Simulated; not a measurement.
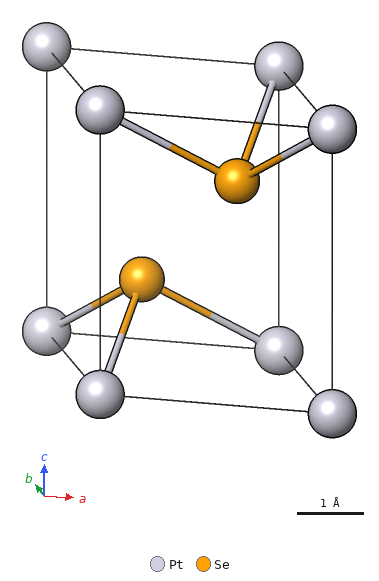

Phonons of a crystal of PtSe2 relaxed at 9 GPa, space group P-3m1 (No. 164), at the zone centre. Style: ball-and-stick. Shown: the cell of the calculation, slightly off an axis.

The calculation used an electronic-structure code, DFT PBEsol, scalar-relativistic, plane waves, PAW. Settings: plane-wave cutoff 420 eV; k-point mesh 12 × 12 × 8; occupations fermi dirac; smearing width 0.15 eV; target pressure 9 GPa; no spin polarisation.

The frequencies depend somewhat on the k-mesh and the smearing.

### Which optical modes does it have, at what frequencies, and is it stable there?

The calculation's cell holds 3 atoms, so there are 6 optical modes, in 4 levels. The optical modes span E_g + A₂u + A₁g + E_u. No level is unstable.

```csv
level,symmetry,frequency (cm⁻¹),activity
1,E_g,166,Raman-active
2,A₂u,225,infrared-active
3,A₁g,227,Raman-active
4,E_u,232,infrared-active
```

In this calculation the crystal has no gap, so free carriers would screen its infrared response.

The displacement patterns (one member of each degenerate set):

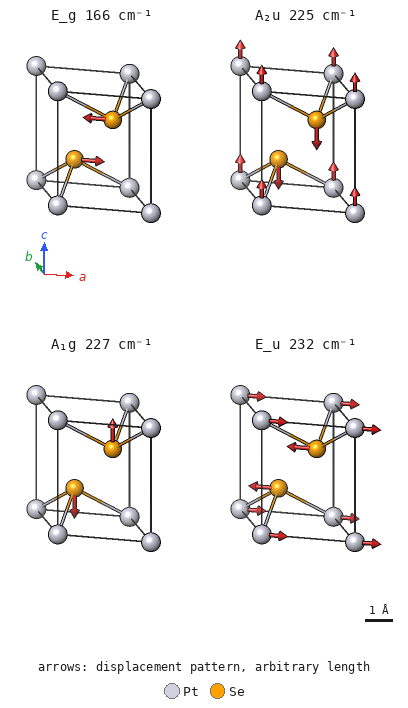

Time and hardware: the PBEsol phonon run behind this took 2.5 min of wall time on one thread of Intel Xeon Platinum 8488C (Sapphire Rapids), with a peak memory of 1.8 GiB. Launch command: `dft run input.yaml --threads 1 --pin off --max-ram 3072MiB --backend cpu --events-out ev --progress --plain --runs-dir out`. The host was shared, so the time is rough. The program was a development build.
